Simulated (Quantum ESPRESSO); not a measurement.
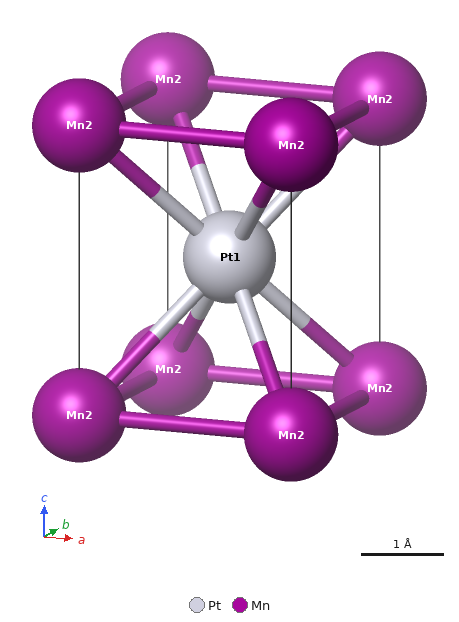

**Figure 1.** The input geometry (ball-and-stick view of the cell of the calculation, seen slightly off an axis; atoms are numbered from 1 in the order of the input). An atom can appear more than once, as a periodic image.

Relaxation of cell and atoms of MnPt

- system: MnPt (P4/mmm, 2 atoms in the cell)
- method: Kohn-Sham DFT of a periodic cell, PBEsol, GBRV 1.5 PBEsol, no spin polarisation (Quantum ESPRESSO 7.5)

The structure derives from an entry of the Crystallography Open Database.

**Log**
```
This program is part of the open-source Quantum ESPRESSO suite
     for quantum simulation of materials; please cite
         "P. Giannozzi et al., J. Phys.:Condens. Matter 21 395502 (2009);
         "P. Giannozzi et al., J. Phys.:Condens. Matter 29 465901 (2017);
         "P. Giannozzi et al., J. Chem. Phys. 152 154105 (2020);
          URL
     in publications or presentations arising from this work. More details at

     Message from routine setup:
     using ibrav=0 with symmetry is DISCOURAGED, use correct ibrav instead

     K-points division:     npool     =       2
     Subspace diagonalization in iterative solution of the eigenvalue problem:
     a serial algorithm will be used

     G-vector sticks info
     --------------------
     sticks:   dense  smooth     PW     G-vecs:    dense   smooth      PW
     Sum         821     421    137                22789     8097    1489

     Using Slab Decomposition

     bravais-lattice index     =            0
     lattice parameter (alat)  =       5.3479  a.u.
     unit-cell volume          =     197.8111 (a.u.)^3
     number of atoms/cell      =            2
     number of atomic types    =            2
     number of electrons       =        31.00
     number of Kohn-Sham states=           23
     kinetic-energy cutoff     =      45.0000  Ry
     charge density cutoff     =     360.0000  Ry
     scf convergence threshold =      4.0E-10
     mixing beta               =       0.5000
     number of iterations used =            8  plain     mixing
     energy convergence thresh.=      1.0E-05
     force convergence thresh. =      4.0E-04
     press convergence thresh. =      3.0E-01
     Exchange-correlation= SLA  PW   PSX  PSC
                           (   1   4  10   8   0   0   0)
     nstep                     =           40

     celldm(1)=   5.347925  celldm(2)=   0.000000  celldm(3)=   0.000000
     celldm(4)=   0.000000  celldm(5)=   0.000000  celldm(6)=   0.000000

     crystal axes: (cart. coord. in units of alat)
               a(1) = (   1.000000   0.000000   0.000000 )
               a(2) = (   0.000000   1.000000   0.000000 )
               a(3) = (   0.000000   0.000000   1.293286 )

     reciprocal axes: (cart. coord. in units 2 pi/alat)
               b(1) = (  1.000000  0.000000  0.000000 )
               b(2) = (  0.000000  1.000000  0.000000 )
               b(3) = (  0.000000  0.000000  0.773224 )

     PseudoPot. # 1 for Pt read from file:
     pt_pbesol_v1.4.uspp.F.UPF
     Pseudo is Ultrasoft + core correction, Zval = 16.0
     Generated by new atomic code, or converted to UPF format
     Using radial grid of  985 points,  6 beta functions with:
                l(1) =   0
                l(2) =   0
                l(3) =   1
                l(4) =   1
                l(5) =   2
                l(6) =   2
     Q(r) pseudized with  8 coefficients,  rinner =    1.300   1.300   1.300
                                                       1.300   1.300

     PseudoPot. # 2 for Mn read from file:
     mn_pbesol_v1.5.uspp.F.UPF
     Pseudo is Ultrasoft + core correction, Zval = 15.0
     Generated by new atomic code, or converted to UPF format
     Using radial grid of  859 points,  6 beta functions with:
                l(1) =   0
                l(2) =   0
                l(3) =   1
                l(4) =   1
                l(5) =   2
                l(6) =   2
     Q(r) pseudized with  8 coefficients,  rinner =    0.950   0.950   0.950
                                                       0.950   0.950

     atomic species   valence    mass     pseudopotential
     Pt               16.00   195.08400     Pt( 1.00)
     Mn               15.00    54.93800     Mn( 1.00)

     16 Sym. Ops., with inversion, found

   Cartesian axes

     site n.     atom                  positions (alat units)
         1        Pt     tau(   1) = (   0.5000000   0.5000000   0.6466431  )
         2        Mn     tau(   2) = (   0.0000000   0.0000000   0.0000000  )

     number of k points=    12  Fermi-Dirac smearing, width (Ry)=  0.0037
                       cart. coord. in units 2pi/alat
        k(    1) = (   0.0000000   0.0000000   0.0000000), wk =   0.0416667
        k(    2) = (   0.0000000   0.0000000   0.2577413), wk =   0.0833333
        k(    3) = (   0.0000000   0.2500000   0.0000000), wk =   0.1666667
        k(    4) = (   0.0000000   0.2500000   0.2577413), wk =   0.3333333
        k(    5) = (   0.0000000  -0.5000000   0.0000000), wk =   0.0833333
        k(    6) = (   0.0000000  -0.5000000   0.2577413), wk =   0.1666667
        k(    7) = (   0.2500000   0.2500000   0.0000000), wk =   0.1666667
        k(    8) = (   0.2500000   0.2500000   0.2577413), wk =   0.3333333
        k(    9) = (   0.2500000  -0.5000000   0.0000000), wk =   0.1666667
        k(   10) = (   0.2500000  -0.5000000   0.2577413), wk =   0.3333333
        k(   11) = (  -0.5000000  -0.5000000   0.0000000), wk =   0.0416667
        k(   12) = (  -0.5000000  -0.5000000   0.2577413), wk =   0.0833333

     Dense  grid:    22789 G-vectors     FFT dimensions: (  36,  36,  45)

     Smooth grid:     8097 G-vectors     FFT dimensions: (  24,  24,  30)

     Check: negative core charge=   -0.000011

     Initial potential from superposition of free atoms

     starting charge      29.9999, renormalised to      31.0000

     negative rho (up, down):  1.877E-01 0.000E+00
     Starting wfcs are   25 randomized atomic wfcs

     Self-consistent Calculation

     iteration #  1     ecut=    45.00 Ry     beta= 0.50
     Davidson diagonalization with overlap
     ethr =  1.00E-02,  avg # of iterations =  3.7

     negative rho (up, down):  1.706E-01 0.000E+00

     total energy              =    -420.69310577 Ry
     estimated scf accuracy    <       2.64533322 Ry

     iteration #  2     ecut=    45.00 Ry     beta= 0.50
     Davidson diagonalization with overlap
     ethr =  8.53E-03,  avg # of iterations =  2.0

     negative rho (up, down):  1.742E-01 0.000E+00

     total energy              =    -420.78472155 Ry
     estimated scf accuracy    <       3.48352478 Ry

     iteration #  3     ecut=    45.00 Ry     beta= 0.50
     Davidson diagonalization with overlap
     ethr =  8.53E-03,  avg # of iterations =  2.0

     negative rho (up, down):  1.733E-01 0.000E+00

     total energy              =    -420.60698363 Ry
     estimated scf accuracy    <      11.90955650 Ry

     iteration #  4     ecut=    45.00 Ry     beta= 0.50
     Davidson diagonalization with overlap
     ethr =  8.53E-03,  avg # of iterations =  1.3

     negative rho (up, down):  1.734E-01 0.000E+00

     total energy              =    -421.57145294 Ry
     estimated scf accuracy    <       0.40589551 Ry

     iteration #  5     ecut=    45.00 Ry     beta= 0.50
     Davidson diagonalization with overlap
     ethr =  1.31E-03,  avg # of iterations =  1.4

     negative rho (up, down):  1.730E-01 0.000E+00

     total energy              =    -421.59544850 Ry
     estimated scf accuracy    <       0.00512073 Ry

     iteration #  6     ecut=    45.00 Ry     beta= 0.50
     Davidson diagonalization with overlap
     ethr =  1.65E-05,  avg # of iterations =  4.2

     negative rho (up, down):  1.727E-01 0.000E+00

     total energy              =    -421.59510233 Ry
     estimated scf accuracy    <       0.00160014 Ry

     iteration #  7     ecut=    45.00 Ry     beta= 0.50
     Davidson diagonalization with overlap
     ethr =  5.16E-06,  avg # of iterations =  2.8

     negative rho (up, down):  1.727E-01 0.000E+00

     total energy              =    -421.59438884 Ry
     estimated scf accuracy    <       0.01581962 Ry

     iteration #  8     ecut=    45.00 Ry     beta= 0.50
     Davidson diagonalization with overlap
     ethr =  5.16E-06,  avg # of iterations =  1.5

     negative rho (up, down):  1.726E-01 0.000E+00

     total energy              =    -421.59558463 Ry
     estimated scf accuracy    <       0.00069756 Ry

     iteration #  9     ecut=    45.00 Ry     beta= 0.50
     Davidson diagonalization with overlap
     ethr =  2.25E-06,  avg # of iterations =  1.0

     negative rho (up, down):  1.726E-01 0.000E+00

     total energy              =    -421.59557939 Ry
     estimated scf accuracy    <       0.00013017 Ry

     iteration # 10     ecut=    45.00 Ry     beta= 0.50
     Davidson diagonalization with overlap
     ethr =  4.20E-07,  avg # of iterations =  1.2

     negative rho (up, down):  1.726E-01 0.000E+00

     total energy              =    -421.59559080 Ry
     estimated scf accuracy    <       0.00001088 Ry

[... 56 further cycles ...]
     iteration #  6     ecut=    45.00 Ry     beta= 0.50
     Davidson diagonalization with overlap
     ethr =  5.09E-05,  avg # of iterations =  1.7

     negative rho (up, down):  1.722E-01 0.000E+00

     total energy              =    -421.64429501 Ry
     estimated scf accuracy    <       0.01015712 Ry

     iteration #  7     ecut=    45.00 Ry     beta= 0.50
     Davidson diagonalization with overlap
     ethr =  3.28E-05,  avg # of iterations =  1.0

     negative rho (up, down):  1.722E-01 0.000E+00

     total energy              =    -421.64464999 Ry
     estimated scf accuracy    <       0.00083480 Ry

     iteration #  8     ecut=    45.00 Ry     beta= 0.50
     Davidson diagonalization with overlap
     ethr =  2.69E-06,  avg # of iterations =  1.3

     negative rho (up, down):  1.722E-01 0.000E+00

     total energy              =    -421.64468331 Ry
     estimated scf accuracy    <       0.00006199 Ry

     iteration #  9     ecut=    45.00 Ry     beta= 0.50
     Davidson diagonalization with overlap
     ethr =  2.00E-07,  avg # of iterations =  2.0

     negative rho (up, down):  1.723E-01 0.000E+00

     total energy              =    -421.64469175 Ry
     estimated scf accuracy    <       0.00000223 Ry

     iteration # 10     ecut=    45.00 Ry     beta= 0.50
     Davidson diagonalization with overlap
     ethr =  7.18E-09,  avg # of iterations =  2.8

     negative rho (up, down):  1.723E-01 0.000E+00

     total energy              =    -421.64469236 Ry
     estimated scf accuracy    <       0.00000362 Ry

     iteration # 11     ecut=    45.00 Ry     beta= 0.50
     Davidson diagonalization with overlap
     ethr =  7.18E-09,  avg # of iterations =  1.0

     negative rho (up, down):  1.723E-01 0.000E+00

     total energy              =    -421.64469264 Ry
     estimated scf accuracy    <       0.00000004 Ry

     iteration # 12     ecut=    45.00 Ry     beta= 0.50
     Davidson diagonalization with overlap
     ethr =  1.24E-10,  avg # of iterations =  2.8

     negative rho (up, down):  1.723E-01 0.000E+00

     total energy              =    -421.64469264 Ry
     estimated scf accuracy    <          1.5E-09 Ry

     iteration # 13     ecut=    45.00 Ry     beta= 0.50
     Davidson diagonalization with overlap
     ethr =  4.89E-12,  avg # of iterations =  2.2

     negative rho (up, down):  1.723E-01 0.000E+00

     total energy              =    -421.64469264 Ry
     estimated scf accuracy    <          1.1E-10 Ry

     iteration # 14     ecut=    45.00 Ry     beta= 0.50
     Davidson diagonalization with overlap
     ethr =  3.64E-13,  avg # of iterations =  2.0

     negative rho (up, down):  1.723E-01 0.000E+00

     total energy              =    -421.64469265 Ry
     estimated scf accuracy    <          4.2E-12 Ry

     iteration # 15     ecut=    45.00 Ry     beta= 0.50
     Davidson diagonalization with overlap
     ethr =  1.00E-13,  avg # of iterations =  1.2

     negative rho (up, down):  1.723E-01 0.000E+00

     End of self-consistent calculation

          k = 0.0000 0.0000 0.0000 (   879 PWs)   bands (ev):

   -56.4796 -31.3718 -31.2041 -31.2041 -25.3944 -25.2007 -25.2007  11.9698
    14.9509  15.3007  19.2740  19.2740  20.5080  21.2807  21.8538  23.4798
    23.6607  23.6607  23.8282  32.6211  35.8124  35.8124  39.0711

          k = 0.0000 0.0000 0.2482 (   880 PWs)   bands (ev):

   -56.4798 -31.3662 -31.2030 -31.2030 -25.4121 -25.2025 -25.2025  12.9482
    15.1147  16.0279  19.7054  19.7054  19.8661  20.1358  21.3974  21.6069
    22.6978  22.6978  23.3268  37.0181  38.3192  38.3192  39.5651

          k = 0.0000 0.2741 0.0000 (   874 PWs)   bands (ev):

   -56.4634 -31.4733 -31.3394 -31.1810 -25.3886 -25.3440 -25.1897  13.6155
    15.8362  16.7929  17.6572  19.7518  20.0957  20.7804  20.9055  22.3116
    22.7061  23.2382  28.8932  30.2362  32.6749  38.9543  38.9718

          k = 0.0000 0.2741 0.2482 (   865 PWs)   bands (ev):

   -56.4634 -31.4757 -31.3408 -31.1804 -25.3939 -25.3393 -25.1905  14.2281
    16.0146  17.1302  17.8146  19.6034  20.0127  20.1014  20.7970  22.2420
    22.7626  23.4066  24.6056  32.1930  35.9849  37.6246  40.2165

          k = 0.0000-0.5483 0.0000 (   874 PWs)   bands (ev):

   -56.4471 -31.7347 -31.3068 -31.1579 -25.4854 -25.3829 -25.1787  15.2585
    16.4058  17.2615  18.5211  19.0802  20.0542  20.4229  20.5266  22.1110
    22.6173  25.0784  25.1863  33.5755  33.7243  34.8634  36.6827

          k = 0.0000-0.5483 0.2482 (   868 PWs)   bands (ev):

   -56.4469 -31.7400 -31.3156 -31.1577 -25.4751 -25.3756 -25.1784  15.0228
    15.2959  17.8823  18.7519  19.7330  20.6753  20.8308  21.1087  22.9970
    23.1743  24.0262  24.3198  29.1744  31.3961  38.2003  38.8021

          k = 0.2741 0.2741 0.0000 (   861 PWs)   bands (ev):

   -56.4473 -31.4511 -31.4444 -31.3099 -25.3778 -25.3330 -25.3232  15.0921
    16.7541  17.4493  17.5385  17.5707  19.1333  21.7158  21.7904  22.2628
    22.6076  23.5890  30.8474  31.4316  31.9595  34.3462  40.1344

          k = 0.2741 0.2741 0.2482 (   867 PWs)   bands (ev):

   -56.4472 -31.4539 -31.4427 -31.3138 -25.3792 -25.3280 -25.3263  15.8750
    16.9261  17.5163  17.7103  17.7370  18.8104  20.7967  21.8402  22.1513
    22.5992  23.7738  26.3060  33.7222  34.1254  36.5791  37.9203

          k = 0.2741-0.5483 0.0000 (   868 PWs)   bands (ev):

   -56.4311 -31.7069 -31.4222 -31.2804 -25.4647 -25.3672 -25.3125  15.7118
    16.2170  16.8262  17.3037  18.2496  21.1725  22.4873  22.5594  22.6615
    22.9967  25.3265  25.3951  34.3552  34.4288  34.9840  35.3412

          k = 0.2741-0.5483 0.2482 (   874 PWs)   bands (ev):

   -56.4310 -31.7084 -31.4208 -31.2866 -25.4621 -25.3652 -25.3146  15.7655
    16.3452  17.2560  18.0252  18.3253  20.6276  20.8161  21.9646  22.9753
    23.6335  26.3850  26.4720  29.5392  31.3105  37.4021  37.4300

          k =-0.5483-0.5483 0.0000 (   896 PWs)   bands (ev):

   -56.4151 -31.6790 -31.6790 -31.2539 -25.4445 -25.4445 -25.3515  14.3253
    16.0173  16.0173  16.5963  22.9780  23.2095  23.5069  23.5141  23.5141
    24.1419  24.7522  24.7522  32.1982  33.6987  35.1376  35.1376

          k =-0.5483-0.5483 0.2482 (   868 PWs)   bands (ev):

   -56.4150 -31.6765 -31.6765 -31.2574 -25.4491 -25.4491 -25.3546  14.7426
    16.5142  16.5142  17.9813  20.7546  20.7546  21.2798  22.6229  23.2116
    24.1430  28.6409  28.6409  32.1928  32.7847  33.3067  33.3067

     the Fermi energy is    22.5531 ev

!    total energy              =    -421.64469265 Ry
     estimated scf accuracy    <          9.2E-14 Ry
     smearing contrib. (-TS)   =      -0.00273154 Ry
     internal energy E=F+TS    =    -421.64196111 Ry

     The total energy is F=E-TS. E is the sum of the following terms:
     one-electron contribution =     -96.14290914 Ry
     hartree contribution      =      72.72934416 Ry
     xc contribution           =     -82.97815492 Ry
     ewald contribution        =    -315.25024120 Ry

     convergence has been achieved in  15 iterations

     negative rho (up, down):  1.723E-01 0.000E+00

     Forces acting on atoms (cartesian axes, Ry/au):

     atom    1 type  1   force =     0.00000000    0.00000000    0.00000000
     atom    2 type  2   force =     0.00000000    0.00000000    0.00000000

     Total force =     0.000000     Total SCF correction =     0.000000

     Computing stress (Cartesian axis) and pressure

     negative rho (up, down):  1.723E-01 0.000E+00
          total   stress  (Ry/bohr**3)                   (kbar)     P=       -2.57
  -0.00002436   0.00000000   0.00000000           -3.58        0.00        0.00
   0.00000000  -0.00002436   0.00000000            0.00       -3.58        0.00
   0.00000000   0.00000000  -0.00000378            0.00        0.00       -0.56

=------------------------------------------------------------------------------=
   JOB DONE.
=------------------------------------------------------------------------------=
```

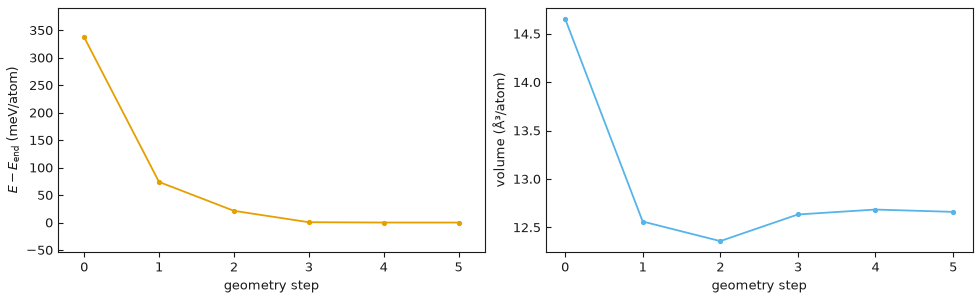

**Figure 2.** Progress of the relaxation, step by step (steps are counted from 0).

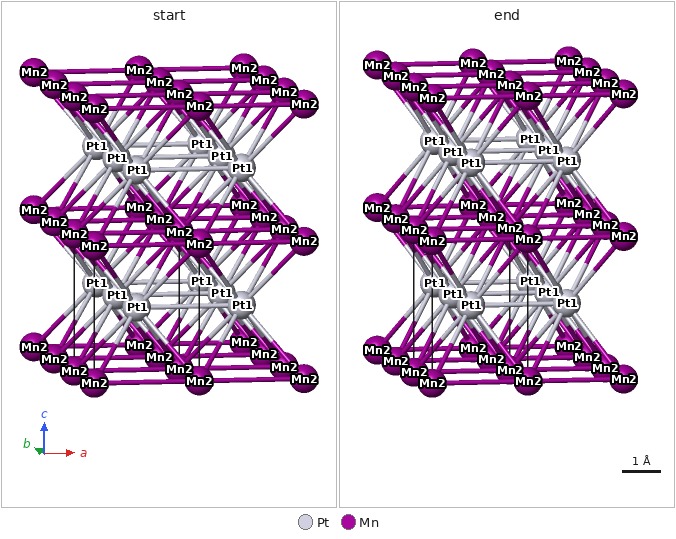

**Figure 3.** Before (left) and after (right) the relaxation, at one scale (ball-and-stick view of the cell of the calculation, repeated 2 × 3 × 2, seen slightly off an axis). No atom moves by more than 0.005 Å relative to the cell. The volume changes by −13.6 %, with a = b 2.830 → 2.581 Å (−8.8 %), c 3.660 → 3.801 Å (+3.9 %). Among the contacts that change: Pt1–Pt1 2.830 → 2.581 Å, Mn2–Mn2 2.830 → 2.581 Å, Pt1–Mn2 2.712 → 2.635 Å. The space group stays P4/mmm (No. 123). Over 5 geometry steps the energy falls by 337 meV per atom. All forces vanish by symmetry, so only the cell relaxes. (Atoms are counted from 1 in the order of the input.)

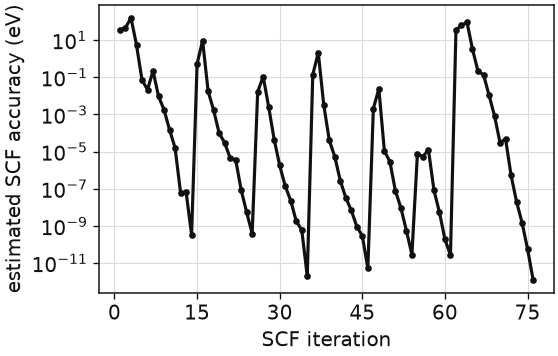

**Figure 4.** Convergence of the self-consistent field: estimated SCF accuracy against the iteration. The field takes 76 iterations in all.

This output came from the following input.

**The input**
```
&CONTROL
  calculation = 'vc-relax'
  prefix = 'pwscf'
  outdir = './tmp'
  pseudo_dir = './pseudo'
  tprnfor = .true.
  tstress = .true.
  disk_io = 'low'
  nstep = 40
  forc_conv_thr = 0.0004
  etot_conv_thr = 1d-05
/
&SYSTEM
  ibrav = 0
  nat = 2
  ntyp = 2
  ecutwfc = 45
  ecutrho = 360
  nbnd = 23
  occupations = 'smearing'
  smearing = 'fd'
  degauss = 0.00367493
/
&ELECTRONS
  conv_thr = 4d-10
  electron_maxstep = 120
  mixing_beta = 0.5
/
&IONS
  ion_dynamics = 'bfgs'
/
&CELL
  cell_dynamics = 'bfgs'
  press = 0
  press_conv_thr = 0.3
/
ATOMIC_SPECIES
Pt   195.0840 pt_pbesol_v1.4.uspp.F.UPF
Mn    54.9380 mn_pbesol_v1.5.uspp.F.UPF
CELL_PARAMETERS bohr
   5.3479249327    0.0000000000    0.0000000000
   0.0000000000    5.3479249327    0.0000000000
   0.0000000000    0.0000000000    6.9163976161
ATOMIC_POSITIONS bohr
Pt     2.6739624663    2.6739624663    3.4581988081
Mn     0.0000000000    0.0000000000    0.0000000000
K_POINTS automatic
4 4 3 0 0 0
```

Run as:
```bash
OMP_NUM_THREADS=1 mpirun -n 2 pw.x -nk 2 -in pw.in > pw.out
```

**Summary**

- outcome: converged
- space group (tolerance 0.01 Å): P4/mmm (123)
- electrons treated: 31
- free energy: −5736.7683 eV
- Fermi energy: 22.553 eV
- gap on the k-point mesh: none (metallic)
- pressure: −0.26 GPa
- final volume: 25.32 Å³
- largest force (length of the vector) at the end: under 0.001 eV/Å
- final cell: a = 2.581 Å, b = 2.581 Å, c = 3.801 Å, α = 90.00°, β = 90.00°, γ = 90.00°
- hardware: 2 threads of AMD EPYC (Zen 5), 32 GiB of memory available, shared host
- wall time: 16 s (CPU time 32 s)
- peak memory: 0.2 GiB

**Remarks**

Notes on the run: negative rho. Points of doubt noted for this run: coarse mesh. The run has no spin polarisation, so a magnetic state may lie lower. Spin–orbit coupling is left out, which matters for Pt. The k-point mesh may be coarse for a cell of this size, so the results may not be converged.
